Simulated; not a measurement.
Consider LiTa10As10 (cell with a defect).

Input file:

```
crystal:
  lattice:
    - [3.4287004766, 6.8574009532, 0.0]
    - [6.8574009532, -3.4287004766, 0.0]
    - [-5.1430507149, -1.7143502383, -5.7911322123]
  atoms:
    - { symbol: Ta, position: [0.1844716765, 0.8956607467, 0.9672645715] }
    - { symbol: Ta, position: [0.3996867461, 0.2996867461, 0.9993734921] }
    - { symbol: Ta, position: [0.5996867461, 0.6996867461, 0.9993734921] }
    - { symbol: Ta, position: [0.8123696982, 0.1160464686, 1.0160274841] }
    - { symbol: Ta, position: [0.9996867461, 0.4996867461, 0.9993734921] }
    - { symbol: Ta, position: [0.2496867461, 0.2496867461, 0.4993734921] }
    - { symbol: Ta, position: [0.4496867461, 0.6496867461, 0.4993734921] }
    - { symbol: Ta, position: [0.6496867461, 0.0496867461, 0.4993734921] }
    - { symbol: Ta, position: [0.8496867461, 0.4496867461, 0.4993734921] }
    - { symbol: Ta, position: [0.0496867461, 0.8496867461, 0.4993734921] }
    - { symbol: As, position: [0.0242793391, 0.1232204025, 0.8486524627] }
    - { symbol: As, position: [0.2177138339, 0.5177138339, 0.8354276679] }
    - { symbol: As, position: [0.4177138339, 0.9177138339, 0.8354276679] }
    - { symbol: As, position: [0.6177138339, 0.3177138339, 0.8354276679] }
    - { symbol: As, position: [0.8214805276, 0.7289203568, 0.8384171968] }
    - { symbol: As, position: [0.6677138339, 0.6677138339, 0.3354276679] }
    - { symbol: As, position: [0.8677138339, 0.0677138339, 0.3354276679] }
    - { symbol: As, position: [0.0677138339, 0.4677138339, 0.3354276679] }
    - { symbol: As, position: [0.2677138339, 0.8677138339, 0.3354276679] }
    - { symbol: As, position: [0.4677138339, 0.2677138339, 0.3354276679] }
    - { symbol: Li, position: [0.9618373832, 0.9623423054, 0.9202110716] }
basis:
  ecutwfc: 420
  xc_grid: 2
kpoints:
  mp_grid: { grid: [5, 5, 5], shift: [0.0, 0.0, 0.0] }
hamiltonian:
  xc: pbesol
scf:
  occupations: { method: gaussian, width: 0.1 }
output:
  forces: true
  stress: false
  eigenvalues: true
  write_density: true
  write_potential: true
  elf: true
  volumetric_format: npy
relax:
  adjacent_minimum: "off"
  f_tol: 0.025
  max_steps: 45
```

Run with:

```sh
dft run input.yaml --threads 4 --pin off --max-ram 10240MiB --backend cpu --events-out ev --progress --plain --runs-dir out
```

The fields are those of the run's last geometry, not of the input's.

Computed without spin polarisation.

Method: DFT PBEsol, scalar-relativistic, plane waves, PAW.

> What can the converged valence pseudo-density and electron localisation function tell about the bonding?

Li–As (2.10 Å): ρ at the midpoint is about 0.47 e/Å³; the ELF is about 0.55 at the midpoint.
Ta–As (2.50 Å): the density is about 0.49 e/Å³ at the midpoint; the ELF is about 0.40 at the midpoint.
Li–Ta (2.58 Å): the density is about 0.26 e/Å³ at the midpoint; the ELF is about 0.20 at the midpoint: no shared electron pair shows on this line.

> Metal or insulator at this level of theory?

It has no gap at the Fermi level in this calculation.

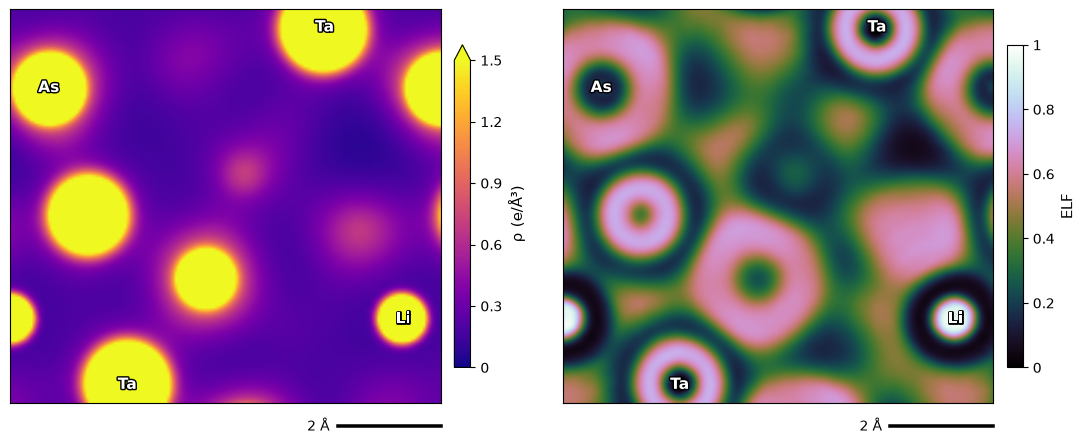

Computed valence pseudo-density and electron localisation function on the (010) plane of the calculation cell, in this order. Atoms just off the plane (Ta, 0.3 Å away and As, 0.4 Å away) can leave unmarked features too.

Core electrons are frozen (PAW), and the valence fields are smoothed inside the atomic spheres.

The PBEsol relaxation behind this (21 atoms in its input) took 18 min of wall time on 4 threads of virtual AMD Turin (Zen 5), with a peak memory of 3.2 GiB. The host was shared, and the program was a development build.
